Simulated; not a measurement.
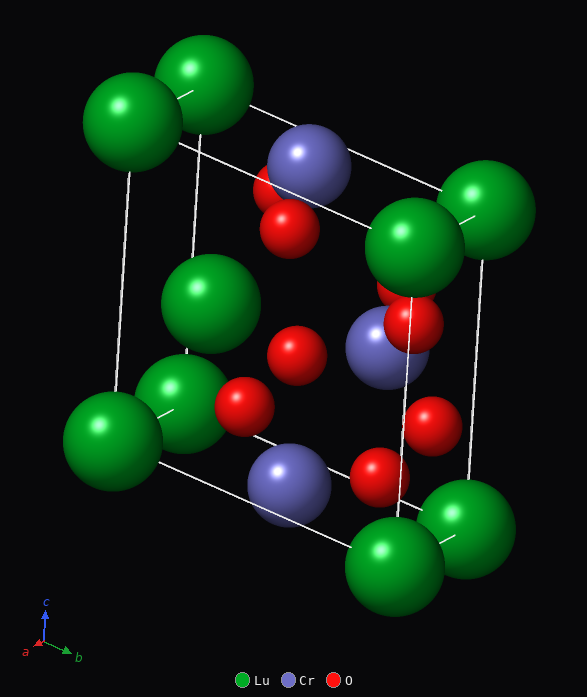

The image is a spheres-only drawing of a crystal, viewed slightly off an axis. The wireframe shows the simulation cell.

```yaml
crystal:
  lattice:
    - [-3.53271, 3.53271, 3.11695]
    - [3.53271, -3.53271, 3.11695]
    - [3.53271, 3.53271, -3.11695]
  atoms:
    - { symbol: Lu, position: [0.00000, 0.00000, 0.00000] }
    - { symbol: Lu, position: [0.75000, 0.25000, 0.50000] }
    - { symbol: Cr, position: [0.50000, 0.50000, 0.00000] }
    - { symbol: Cr, position: [0.25000, 0.75000, 0.50000] }
    - { symbol: O, position: [0.51400, 0.33200, 0.18200] }
    - { symbol: O, position: [0.08200, 0.40000, 0.31800] }
    - { symbol: O, position: [0.15000, 0.33200, 0.81800] }
    - { symbol: O, position: [0.08200, 0.76400, 0.68200] }
    - { symbol: O, position: [0.23600, 0.91800, 0.31800] }
    - { symbol: O, position: [0.66800, 0.48600, 0.81800] }
    - { symbol: O, position: [0.60000, 0.91800, 0.68200] }
    - { symbol: O, position: [0.66800, 0.85000, 0.18200] }
```

Calculation details: DFT, PAW plane waves, LDA; a cutoff energy of 420 eV, the zone sampled with 4×4×4 points, Fermi-Dirac smearing of 0.038 eV, collinear spins. The state is ferromagnetic.

### What are the atomic charges by Bader's partition?

Lu +2.19 e; Cr +1.97 e; O -1.04 e.

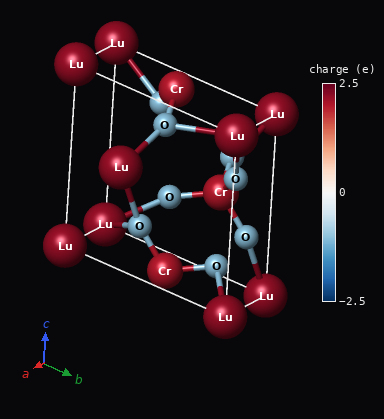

The atoms coloured by those charges.

About the cell: it is a structure as deposited in the Crystallography Open Database, scaled to 101.6 % of the listed volume, and it is unrelaxed. The program was used for an electronic-structure calculation on it.

At this level of theory the cell isn't at rest (stretched, at -5 GPa and force components up to 1.2 eV/Å), so its distances can differ from those at equilibrium, the more so the softer the solid, and its magnetic state may change on relaxation.

Cost: the run behind this (12 atoms in its input) took 4.1 min of wall time on 2 threads (processor not recorded). The program was a development build.
